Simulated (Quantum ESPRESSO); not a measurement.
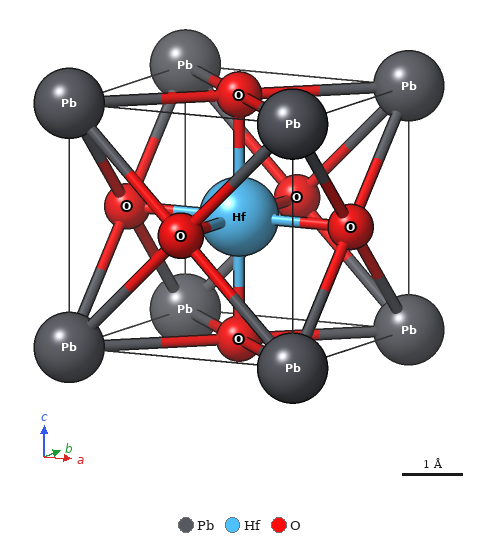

*The structure as given in the input (ball-and-stick view of the cell of the calculation, seen at an oblique angle). An atom can appear more than once, as a periodic image.*

**HfPbO$_{3}$: geometry relaxation (part 1 of 2)**

- system: HfPbO$_{3}$ (P4/mmm, 5 atoms in the cell)
- method: Kohn-Sham DFT of a periodic cell, PBEsol, GBRV 1.5 PBEsol, no spin polarisation (Quantum ESPRESSO 7.5)

The structure derives from a Materials Project entry.

Log
```
This program is part of the open-source Quantum ESPRESSO suite
     for quantum simulation of materials; please cite
         "P. Giannozzi et al., J. Phys.:Condens. Matter 21 395502 (2009);
         "P. Giannozzi et al., J. Phys.:Condens. Matter 29 465901 (2017);
         "P. Giannozzi et al., J. Chem. Phys. 152 154105 (2020);
          URL
     in publications or presentations arising from this work. More details at

     Message from routine setup:
     using ibrav=0 with symmetry is DISCOURAGED, use correct ibrav instead

     K-points division:     npool     =       2
     Subspace diagonalization in iterative solution of the eigenvalue problem:
     a serial algorithm will be used

     G-vector sticks info
     --------------------
     sticks:   dense  smooth     PW     G-vecs:    dense   smooth      PW
     Sum        1795     895    269                56949    20167    3239

     Using Slab Decomposition

     bravais-lattice index     =            0
     lattice parameter (alat)  =       8.0098  a.u.
     unit-cell volume          =     493.9246 (a.u.)^3
     number of atoms/cell      =            5
     number of atomic types    =            3
     number of electrons       =        44.00
     number of Kohn-Sham states=           31
     kinetic-energy cutoff     =      45.0000  Ry
     charge density cutoff     =     360.0000  Ry
     scf convergence threshold =      1.0E-09
     mixing beta               =       0.5000
     number of iterations used =            8  plain     mixing
     energy convergence thresh.=      1.0E-05
     force convergence thresh. =      4.0E-04
     Exchange-correlation= SLA  PW   PSX  PSC
                           (   1   4  10   8   0   0   0)
     nstep                     =           40

     celldm(1)=   8.009775  celldm(2)=   0.000000  celldm(3)=   0.000000
     celldm(4)=   0.000000  celldm(5)=   0.000000  celldm(6)=   0.000000

     crystal axes: (cart. coord. in units of alat)
               a(1) = (   1.000000   0.000000   0.000000 )
               a(2) = (   0.000000   0.980392   0.000000 )
               a(3) = (   0.000000   0.000000   0.980392 )

     reciprocal axes: (cart. coord. in units 2 pi/alat)
               b(1) = (  1.000000  0.000000  0.000000 )
               b(2) = (  0.000000  1.020000  0.000000 )
               b(3) = (  0.000000  0.000000  1.020000 )

     PseudoPot. # 1 for Pb read from file:
     pb_pbesol_v1.uspp.F.UPF
     Pseudo is Ultrasoft + core correction, Zval = 14.0
     Generated by new atomic code, or converted to UPF format
     Using radial grid of  899 points,  6 beta functions with:
                l(1) =   0
                l(2) =   0
                l(3) =   1
                l(4) =   1
                l(5) =   2
                l(6) =   2
     Q(r) pseudized with  6 coefficients,  rinner =    1.000   1.000   1.000
                                                       1.000   1.000

     PseudoPot. # 2 for Hf read from file:
     hf_pbesol_v1.uspp.F.UPF
     Pseudo is Ultrasoft + core correction, Zval = 12.0
     Generated by new atomic code, or converted to UPF format
     Using radial grid of  921 points,  8 beta functions with:
                l(1) =   0
                l(2) =   0
                l(3) =   0
                l(4) =   1
                l(5) =   1
                l(6) =   2
                l(7) =   2
                l(8) =   3
     Q(r) pseudized with  6 coefficients,  rinner =    1.200   1.200   1.200
                                                       1.200   1.200   1.200
                                                       1.200

     PseudoPot. # 3 for O  read from file:
     o_pbesol_v1.2.uspp.F.UPF
     Pseudo is Ultrasoft + core correction, Zval =  6.0
     Generated by new atomic code, or converted to UPF format
     Using radial grid of  737 points,  5 beta functions with:
                l(1) =   0
                l(2) =   0
                l(3) =   1
                l(4) =   1
                l(5) =   2
     Q(r) pseudized with  8 coefficients,  rinner =    0.900   0.900   0.900
                                                       0.900   0.900

     atomic species   valence    mass     pseudopotential
     Pb               14.00   207.20000     Pb( 1.00)
     Hf               12.00   178.49000     Hf( 1.00)
     O                 6.00    15.99900     O ( 1.00)

     16 Sym. Ops., with inversion, found

   Cartesian axes

     site n.     atom                  positions (alat units)
         1        Pb     tau(   1) = (   0.0000000   0.0000000   0.0000000  )
         2        Hf     tau(   2) = (   0.5000000   0.4901961   0.4901961  )
         3        O      tau(   3) = (   0.5000000   0.4901961   0.0000000  )
         4        O      tau(   4) = (   0.5000000   0.0000000   0.4901961  )
         5        O      tau(   5) = (   0.0000000   0.4901961   0.4901961  )

     number of k points=    40  Fermi-Dirac smearing, width (Ry)=  0.0037
                       cart. coord. in units 2pi/alat
        k(    1) = (   0.0000000   0.0000000   0.0000000), wk =   0.0058309
        k(    2) = (   0.0000000   0.0000000   0.1457143), wk =   0.0233236
        k(    3) = (   0.0000000   0.0000000   0.2914286), wk =   0.0233236
        k(    4) = (   0.0000000   0.0000000   0.4371429), wk =   0.0233236
        k(    5) = (   0.0000000   0.1457143   0.1457143), wk =   0.0233236
        k(    6) = (   0.0000000   0.1457143   0.2914286), wk =   0.0466472
        k(    7) = (   0.0000000   0.1457143   0.4371429), wk =   0.0466472
        k(    8) = (   0.0000000   0.2914286   0.2914286), wk =   0.0233236
        k(    9) = (   0.0000000   0.2914286   0.4371429), wk =   0.0466472
        k(   10) = (   0.0000000   0.4371429   0.4371429), wk =   0.0233236
        k(   11) = (   0.1428571   0.0000000   0.0000000), wk =   0.0116618
        k(   12) = (   0.1428571   0.0000000   0.1457143), wk =   0.0466472
        k(   13) = (   0.1428571   0.0000000   0.2914286), wk =   0.0466472
        k(   14) = (   0.1428571   0.0000000   0.4371429), wk =   0.0466472
        k(   15) = (   0.1428571   0.1457143   0.1457143), wk =   0.0466472
        k(   16) = (   0.1428571   0.1457143   0.2914286), wk =   0.0932945
        k(   17) = (   0.1428571   0.1457143   0.4371429), wk =   0.0932945
        k(   18) = (   0.1428571   0.2914286   0.2914286), wk =   0.0466472
        k(   19) = (   0.1428571   0.2914286   0.4371429), wk =   0.0932945
        k(   20) = (   0.1428571   0.4371429   0.4371429), wk =   0.0466472
        k(   21) = (   0.2857143   0.0000000   0.0000000), wk =   0.0116618
        k(   22) = (   0.2857143   0.0000000   0.1457143), wk =   0.0466472
        k(   23) = (   0.2857143   0.0000000   0.2914286), wk =   0.0466472
        k(   24) = (   0.2857143   0.0000000   0.4371429), wk =   0.0466472
        k(   25) = (   0.2857143   0.1457143   0.1457143), wk =   0.0466472
        k(   26) = (   0.2857143   0.1457143   0.2914286), wk =   0.0932945
        k(   27) = (   0.2857143   0.1457143   0.4371429), wk =   0.0932945
        k(   28) = (   0.2857143   0.2914286   0.2914286), wk =   0.0466472
        k(   29) = (   0.2857143   0.2914286   0.4371429), wk =   0.0932945
        k(   30) = (   0.2857143   0.4371429   0.4371429), wk =   0.0466472
        k(   31) = (   0.4285714   0.0000000   0.0000000), wk =   0.0116618
        k(   32) = (   0.4285714   0.0000000   0.1457143), wk =   0.0466472
        k(   33) = (   0.4285714   0.0000000   0.2914286), wk =   0.0466472
        k(   34) = (   0.4285714   0.0000000   0.4371429), wk =   0.0466472
        k(   35) = (   0.4285714   0.1457143   0.1457143), wk =   0.0466472
        k(   36) = (   0.4285714   0.1457143   0.2914286), wk =   0.0932945
        k(   37) = (   0.4285714   0.1457143   0.4371429), wk =   0.0932945
        k(   38) = (   0.4285714   0.2914286   0.2914286), wk =   0.0466472
        k(   39) = (   0.4285714   0.2914286   0.4371429), wk =   0.0932945
        k(   40) = (   0.4285714   0.4371429   0.4371429), wk =   0.0466472

     Dense  grid:    56949 G-vectors     FFT dimensions: (  50,  48,  48)

     Smooth grid:    20167 G-vectors     FFT dimensions: (  36,  36,  36)

     Check: negative core charge=   -0.000004

     Initial potential from superposition of free atoms

     starting charge      41.9979, renormalised to      44.0000

     negative rho (up, down):  1.330E-01 0.000E+00
     Starting wfcs are   34 randomized atomic wfcs

     Self-consistent Calculation

     iteration #  1     ecut=    45.00 Ry     beta= 0.50
     Davidson diagonalization with overlap
     ethr =  1.00E-02,  avg # of iterations =  3.2

     negative rho (up, down):  1.293E-01 0.000E+00

     total energy              =    -419.01272619 Ry
     estimated scf accuracy    <       1.89687548 Ry

     iteration #  2     ecut=    45.00 Ry     beta= 0.50
     Davidson diagonalization with overlap
     ethr =  4.31E-03,  avg # of iterations =  2.0

     negative rho (up, down):  1.305E-01 0.000E+00

     total energy              =    -419.44935887 Ry
     estimated scf accuracy    <       0.84466443 Ry

     iteration #  3     ecut=    45.00 Ry     beta= 0.50
     Davidson diagonalization with overlap
     ethr =  1.92E-03,  avg # of iterations =  2.1

     negative rho (up, down):  1.321E-01 0.000E+00

     total energy              =    -419.59963593 Ry
     estimated scf accuracy    <       0.03822329 Ry

     iteration #  4     ecut=    45.00 Ry     beta= 0.50
     Davidson diagonalization with overlap
     ethr =  8.69E-05,  avg # of iterations =  6.1

     negative rho (up, down):  1.332E-01 0.000E+00

     total energy              =    -419.60421355 Ry
     estimated scf accuracy    <       0.00191304 Ry

     iteration #  5     ecut=    45.00 Ry     beta= 0.50
     Davidson diagonalization with overlap
     c_bands:  1 eigenvalues not converged
     ethr =  4.35E-06,  avg # of iterations = 10.2

     negative rho (up, down):  1.335E-01 0.000E+00

     total energy              =    -419.60436965 Ry
     estimated scf accuracy    <       0.00131296 Ry

     iteration #  6     ecut=    45.00 Ry     beta= 0.50
     Davidson diagonalization with overlap
     ethr =  2.98E-06,  avg # of iterations =  2.9

     negative rho (up, down):  1.338E-01 0.000E+00

     total energy              =    -419.60460325 Ry
     estimated scf accuracy    <       0.00004019 Ry

     iteration #  7     ecut=    45.00 Ry     beta= 0.50
     Davidson diagonalization with overlap
     c_bands:  1 eigenvalues not converged
     ethr =  9.13E-08,  avg # of iterations =  9.8

     negative rho (up, down):  1.339E-01 0.000E+00

     total energy              =    -419.60462176 Ry
     estimated scf accuracy    <       0.00000192 Ry

     iteration #  8     ecut=    45.00 Ry     beta= 0.50
     Davidson diagonalization with overlap
     c_bands:  1 eigenvalues not converged
     ethr =  4.36E-09,  avg # of iterations =  4.8

     negative rho (up, down):  1.339E-01 0.000E+00

     total energy              =    -419.60462301 Ry
     estimated scf accuracy    <       0.00000010 Ry

     iteration #  9     ecut=    45.00 Ry     beta= 0.50
     Davidson diagonalization with overlap
     ethr =  2.29E-10,  avg # of iterations =  2.8

     negative rho (up, down):  1.339E-01 0.000E+00

     total energy              =    -419.60462304 Ry
     estimated scf accuracy    <          8.6E-09 Ry

     iteration # 10     ecut=    45.00 Ry     beta= 0.50
     Davidson diagonalization with overlap
     ethr =  1.95E-11,  avg # of iterations =  2.8

     negative rho (up, down):  1.339E-01 0.000E+00

     End of self-consistent calculation

          k = 0.0000 0.0000 0.0000 (  2525 PWs)   bands (ev):

   -50.6495 -19.4202 -19.4202 -19.4105  -7.5652  -6.9434  -6.9153  -6.3888
    -6.3888  -6.3822  -6.2262  -6.1749   3.0341   6.5420   6.6894   6.6894
     8.3255   8.3668   8.3668   8.7745   8.8304   8.8304  13.3979  13.3979
    13.4562  15.4913  15.6291  15.6291  17.3006  17.5931  18.3945

          k = 0.0000 0.0000 0.1457 (  2507 PWs)   bands (ev):

   -50.6495 -19.4453 -19.4194 -19.4097  -7.4730  -6.8934  -6.8605  -6.3926
    -6.3884  -6.3860  -6.2310  -6.1803   2.8682   6.5842   6.7277   6.7479
     8.1714   8.2290   8.3165   8.3960   8.7324   8.7821  13.4097  13.7753
    13.8358  14.5778  15.4310  15.5500  17.4271  18.2596  18.4094

          k = 0.0000 0.0000 0.2914 (  2517 PWs)   bands (ev):

   -50.6493 -19.5011 -19.4176 -19.4079  -7.3064  -6.8045  -6.6762  -6.4009
    -6.3947  -6.3876  -6.3090  -6.0997   2.5490   6.1370   6.6829   6.8107
     7.8118   7.9027   8.2071   8.4224   8.7309   8.7757  12.9883  13.4366
    14.3103  14.4016  15.6125  15.6612  17.5555  18.4193  19.0309

          k = 0.0000 0.0000 0.4371 (  2518 PWs)   bands (ev):

   -50.6492 -19.5449 -19.4162 -19.4065  -7.2067  -6.7023  -6.5435  -6.4112
    -6.4076  -6.4016  -6.3869  -5.9498   2.3344   5.3192   6.7692   6.8709
     7.5452   7.6710   8.1241   8.7584   8.8044   9.0801  11.7574  13.4584
    14.3236  14.4263  16.2445  16.2461  17.6225  18.4233  19.3125

          k = 0.0000 0.1457 0.1457 (  2518 PWs)   bands (ev):

   -50.6494 -19.4448 -19.4442 -19.4089  -7.3763  -6.8416  -6.8208  -6.3928
    -6.3918  -6.3885  -6.2091  -6.2021   2.7378   6.6319   6.6407   6.8504
     7.8615   8.0664   8.2032   8.4856   8.5712   8.6417  13.7141  13.8726
    13.9058  14.5983  14.9003  15.3173  17.6909  18.4182  18.7281

          k = 0.0000 0.1457 0.2914 (  2526 PWs)   bands (ev):

   -50.6492 -19.5001 -19.4427 -19.4072  -7.2128  -6.7673  -6.6453  -6.4010
    -6.3924  -6.3917  -6.2625  -6.1176   2.4733   6.1423   6.7389   6.7443
     7.4343   7.7632   8.0036   8.4918   8.5836   8.7482  12.9971  13.8072
    14.3346  14.4079  15.4140  15.4289  17.8205  18.4231  19.5218

          k = 0.0000 0.1457 0.4371 (  2519 PWs)   bands (ev):

   -50.6491 -19.5438 -19.4412 -19.4057  -7.1282  -6.6875  -6.5176  -6.4163
    -6.4079  -6.3912  -6.3026  -5.9647   2.2869   5.3273   6.7300   6.8454
     7.2668   7.5096   8.1790   8.4341   8.5945   8.9722  12.1348  13.8679
    14.2177  14.2720  16.0565  16.2357  17.8413  18.4251  19.8615

          k = 0.0000 0.2914 0.2914 (  2522 PWs)   bands (ev):

   -50.6490 -19.4985 -19.4975 -19.4054  -7.1128  -6.5990  -6.5515  -6.4018
    -6.4002  -6.3616  -6.1681  -6.1489   2.3056   6.1414   6.1972   6.8906
     6.9554   7.3393   7.5939   8.3886   8.6725   8.8303  12.9503  14.0220
    14.1260  14.8575  15.1363  15.8329  17.9519  18.4258  20.3710

          k = 0.0000 0.2914 0.4371 (  2535 PWs)   bands (ev):

   -50.6489 -19.5415 -19.4964 -19.4039  -7.1022  -6.4655  -6.4520  -6.4084
    -6.4010  -6.3640  -6.1593  -6.0042   2.1759   5.3367   6.2384   6.7014
     7.0269   7.3576   7.4022   8.3291   8.4050   8.9954  12.9036  13.8545
    13.9476  14.8325  15.7605  16.5379  17.8835  18.4266  20.9886

          k = 0.0000 0.4371 0.4371 (  2518 PWs)   bands (ev):

   -50.6488 -19.5397 -19.5395 -19.4024  -7.1383  -6.4147  -6.4090  -6.4087
    -6.3777  -6.1255  -6.0448  -6.0396   2.0841   5.1984   5.5513   6.8464
     6.9765   7.1877   7.2842   7.8343   8.1953   9.2744  13.5018  13.5357
    13.7416  15.6115  15.6209  17.0122  17.7228  18.4279  21.5521

          k = 0.1429 0.0000 0.0000 (  2541 PWs)   bands (ev):

   -50.6495 -19.4304 -19.4196 -19.4196  -7.4936  -6.9155  -6.8501  -6.3919
    -6.3919  -6.3819  -6.2557  -6.1546   2.8648   6.6260   6.7305   6.7305
     8.2233   8.2233   8.2834   8.3831   8.7985   8.7985  13.4648  13.7370
    13.7370  14.5296  15.5722  15.5722  17.6797  17.9889  18.4134

          k = 0.1429 0.0000 0.1457 (  2522 PWs)   bands (ev):
```

Run time: the PBEsol relaxation behind this (5 atoms in its input) took 36 s of wall time on 2 MPI ranks of Arm Neoverse V2. Command: `OMP_NUM_THREADS=1 mpirun -n 2 pw.x -nk 2 -in pw.in > pw.out`. The host was shared with other jobs.
